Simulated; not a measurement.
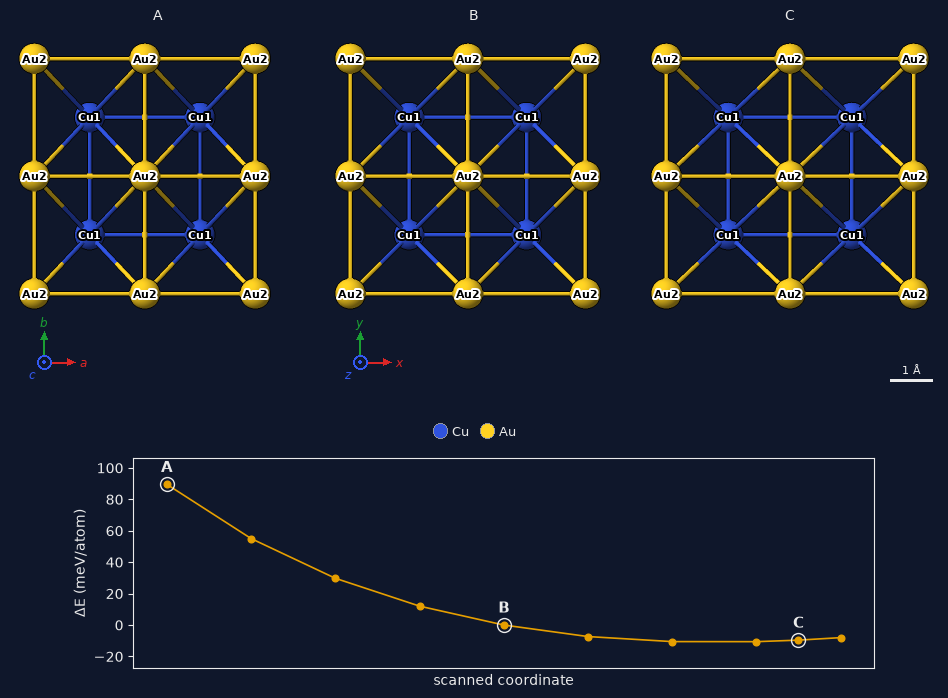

A scan of solid CuAu (P4/mmm) along one coordinate. x, y and z are the Cartesian axes of the input. A ball-and-stick model of the cell of the calculation, repeated 2 × 2 × 2 with one cell outlined, seen along the c axis.

Theory: DFT PBE, scalar-relativistic, plane waves, PAW. (plane-wave cutoff 420 eV; k-point mesh 18 × 18 × 14; occupations gaussian; smearing width 0.15 eV; no spin polarisation). Energies (free energies at the smearing named) are counted from the cell as listed in its source, which wasn't relaxed.

Which coordinate changes from frame to frame?

Answer. The cell is strained along x alone, with the atoms kept at their fractional coordinates. In the frames the strain is −0.06 (A), 0.00 (B), 0.0525 (C). The lowest computed point lies at the strain 0.045 (−10.6 meV/atom). The end points stand at 89.5 meV/atom (−0.06) and −8.0 meV/atom (0.06). The unrelaxed reference is under a pressure of 6.8 GPa, which tilts the curve. The distortion takes the space group from P4/mmm to Pmmm. At the strain −0.06 the cell of the drawing goes a 2.800 → 2.632 Å.

Timing: 10 of the runs behind this (PBE single point; inputs of 2 atoms) took 23 to 30 s of wall time each (median 24 s), on one thread of Arm Neoverse N1 or Arm Neoverse V1. The hosts were shared with other jobs. The program was a development build.
